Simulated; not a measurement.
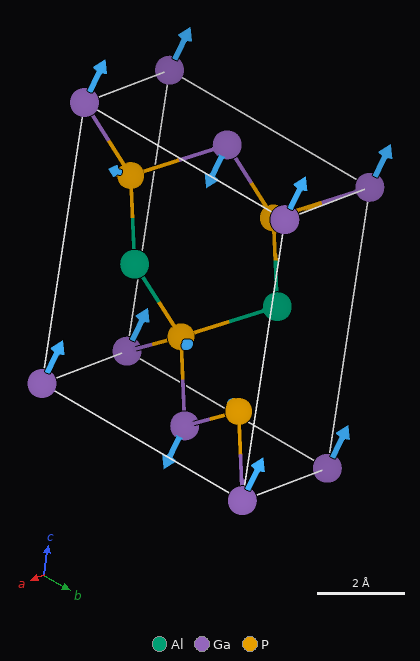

The lowest mode of a crystal of AlGaP$_{2}$, space group P-4m2 (No. 115), at the zone centre of a doubled cell. The blue arrows give the relative displacements of the atoms. The picture is a ball-and-stick view of the cell of the calculation, seen slightly off an axis.

These are results of DFT PBE, scalar-relativistic, plane waves, PAW, not measurements. Set-up: plane-wave cutoff 420 eV; k-point mesh 6 × 6 × 6; occupations gaussian; smearing width 0.05 eV; no spin polarisation.

Frequencies are those without the non-analytic (LO–TO) term.

Is this crystal at a minimum with respect to the drawn distortion?

Answer. Yes: this softest mode has a real frequency, and so have all others here. That speaks for this wave vector alone: the rest of the zone isn't judged here. This is a non-degenerate mode at 116 cm⁻¹, the lowest level (the three translations aside). The Al atoms stay at rest; atoms of one kind move against one another, with no net shift of any sublattice; it mainly bends the Al–P, Ga–P bonds; the kinetic energy is shared as Ga 86 %, P 14 %. It changes sign from one half of the doubled cell to the other: it belongs to the zone boundary, q = (1/2, 1/2, 1/2) in the reciprocal vectors of the undoubled cell.

Timing: the PBE phonon run behind this took 78 s on 2 threads of Intel Xeon Platinum 8223CL (Skylake/Cascade Lake), with a peak memory of 0.74 GiB. The command was `dft run input.yaml --threads 2 --pin off --max-ram 5120MiB --backend cpu --events-out ev --progress --plain --runs-dir out`. The host was shared, so the time is rough. The program was a development build.
